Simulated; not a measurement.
# CdO2: what the fields show

Input

```
crystal:
  lattice:
    - [2.71467, -5.952317, 0.0]
    - [2.71467, 5.952317, 0.0]
    - [-2.44315, 0.0, 2.714908]
  atoms:
    - { symbol: Cd, position: [0.115062, 0.823462, 0.945122] }
    - { symbol: Cd, position: [0.817558, 0.11239, 0.944737] }
    - { symbol: O, position: [0.22665, 0.69897, 0.423333] }
    - { symbol: O, position: [0.685891, 0.207789, 0.403531] }
    - { symbol: O, position: [0.655714, 0.660227, 0.810724] }
    - { symbol: O, position: [0.032656, 0.030735, 0.630213] }
hamiltonian:
  xc: pbe
  pseudopotentials: { kind: paw }
kpoints:
  mp_grid: { grid: [7, 7, 10] }
scf:
  occupations: { method: fermi_dirac, width: 0.05 }
output:
  forces: true
  stress: true
  eigenvalues: true
  write_density: true
  write_potential: true
  elf: true
  volumetric_format: npy
```

Command:

```sh
dft run input.yaml --threads 2 --pin off --max-ram 5120MiB --backend cpu --events-out ev --progress --plain --runs-dir out
```

Below, planes, directions and counts refer to the conventional cell (a = 3.65 Å, b = 4.04 Å, c = 6.54 Å, α = 107.88°, β = 106.12°, γ = 90.29°).

Space group P1; a structure from a database of computed crystals, not necessarily the ambient phase; changed on purpose from its base cell (atoms moved at random by about 0.05 A); not relaxed (largest force 1.5 eV/Å); computed pressure about −3 GPa in this cell.

These are results of Kohn-Sham DFT of a periodic cell, PBE, built-in PAW, not measurements.

In a PAW calculation such maps are meaningful between the atoms, not at the nuclei.

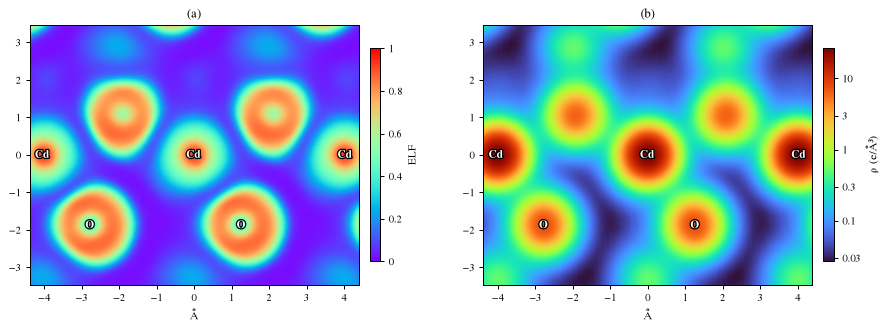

Figure 1. (a) electron localisation function; (b) valence electron density on the (100) plane of the conventional cell.

### Interpret the plot.

- Atoms in the plane: Cd and O.
- Atoms just off the plane (O, 0.3 Å away) can leave unmarked features too.
- Cd–O (2.26 Å): the density is about 0.43 e/Å³ at the midpoint; the ELF peaks at about 0.85 in the valence shell of O, 0.6 Å from its nucleus, and drops to about 0.10 between the two atoms; no shared electron pair shows on this line.
- Between the atoms the lowest density in this plane is 0.03 e/Å³.
- The ELF also peaks beside O, away from the bonds: lone-pair regions.
- The features right at Cd lie inside the PAW spheres, where the map follows smoothed inner orbitals and isn't to be read closely.

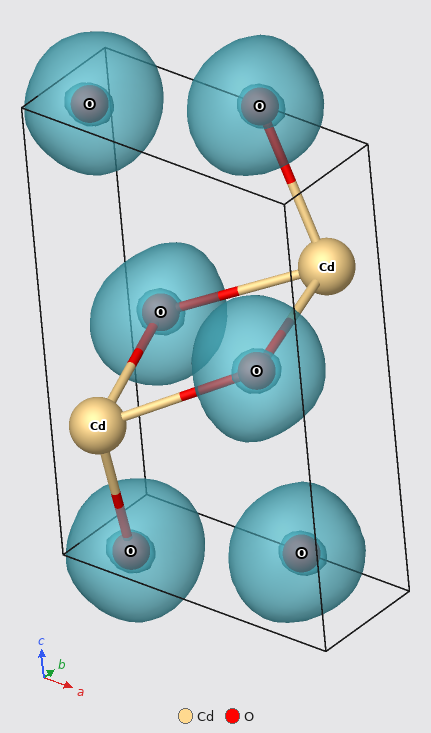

Figure 2. Isosurface of the ELF at 0.65 (cyan), seen slightly off an axis. Core shells and regions of very low density are left out. Sticks mark near contacts.

### Describe the localisation domains.

The ELF exceeds this value in four regions wrapped around O (the valence shell of each), counted in one cell of 6 atoms. Regions shared between cells count once.


Cd–O (2.21 Å): the ELF peaks at about 0.80 in the valence shell of O, 0.6 Å from its nucleus, and drops to about 0.15 between the two atoms; no localised pair shows between them.

### Does the calculation make it a metal, or give it a gap?

It has no gap at the Fermi level in this calculation.

Cost: the PBE single point behind this (6 atoms in its input) needed 34 s (wall time) on 2 threads of AMD EPYC 9R14 (Zen 4), with a peak memory of 0.82 GiB. The host was shared, and the program was a development build.
